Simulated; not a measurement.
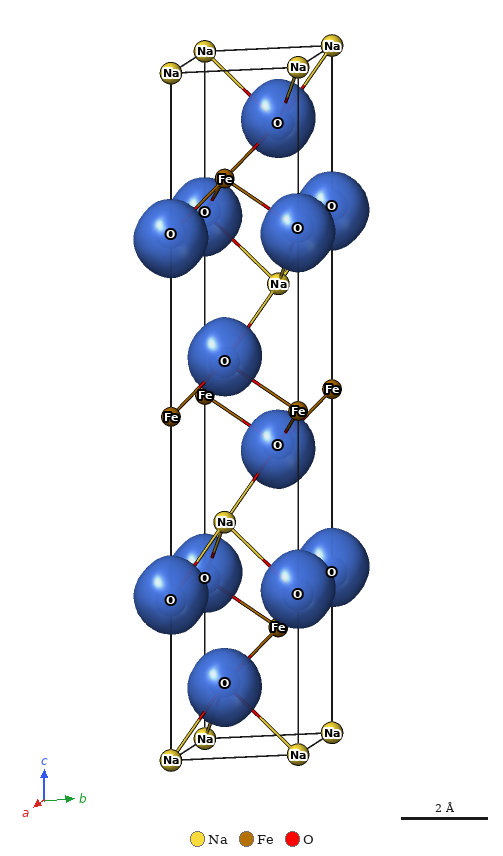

The picture shows: NaFeO$_{2}$. Isosurface of the ELF at 0.7 (blue), seen slightly off an axis. Only the valence region is drawn (cores and ρ < 0.01 e/Å³ removed). Sticks mark near contacts.

Space group R-3m; Hubbard U of 5.3 eV on Fe d only; spin-polarised.

The calculation used DFT PBE+U, scalar-relativistic, plane waves, PAW.

```cif
data_structure
_symmetry_space_group_name_H-M 'P 1'
_symmetry_Int_Tables_number 1
_cell_length_a 3.0741
_cell_length_b 3.0741
_cell_length_c 16.2890
_cell_angle_alpha 90.000
_cell_angle_beta 90.000
_cell_angle_gamma 120.000
_cell_volume 133.31
loop_
_atom_site_label
_atom_site_type_symbol
_atom_site_fract_x
_atom_site_fract_y
_atom_site_fract_z
_atom_site_occupancy
Na1 Na 0.00000 0.00000 0.00000 1
Na2 Na 0.66667 0.33333 0.33333 1
Na3 Na 0.33333 0.66667 0.66667 1
Fe1 Fe 0.33333 0.66667 0.16667 1
Fe2 Fe 0.00000 0.00000 0.50000 1
Fe3 Fe 0.66667 0.33333 0.83333 1
O1 O 0.66667 0.33333 0.09921 1
O2 O 0.33333 0.66667 0.43254 1
O3 O 0.00000 0.00000 0.76587 1
O4 O 0.00000 0.00000 0.23413 1
O5 O 0.66667 0.33333 0.56746 1
O6 O 0.33333 0.66667 0.90079 1
```

Where are the electrons localised?

Answer. The surface consists of six regions wrapped around O (the valence shell of each), counted in one cell of 12 atoms. Regions shared between cells count once. Profiles from the grid: Fe–O (2.09 Å): the ELF peaks at about 0.80 in the valence shell of O, 0.6 Å from its nucleus, and is about 0.20 at the midpoint: no shared electron pair shows on this line. Na–O (2.40 Å): the ELF is about 0.10 at the midpoint: a closed-shell, largely ionic contact.

How are the moments arranged in this solution?

Answer. Parallel moments, as they must be, since the calculation's own cell holds one magnetic site; site moments Fe: +4.0 μB (×3) in one cell of 12 atoms, with smaller moments on O (up to +0.30 μB).

Does the calculation give a band gap?

Answer. It is gapped, with a Kohn–Sham gap of 1.9 eV on the k-point mesh (the band edges may lie off the mesh, which would make the gap smaller).

A run of the PBE+U cell relaxation behind this (4 atoms in its input) took 2 min (wall time) on 2 threads of Intel Xeon Platinum 8259CL (Skylake/Cascade Lake), with a peak memory of 0.8 GiB. Command: `dft run input.yaml --threads 2 --pin off --max-ram 5120MiB --backend cpu --events-out ev --progress --plain --runs-dir out`. The host was shared, and the program was a development build.
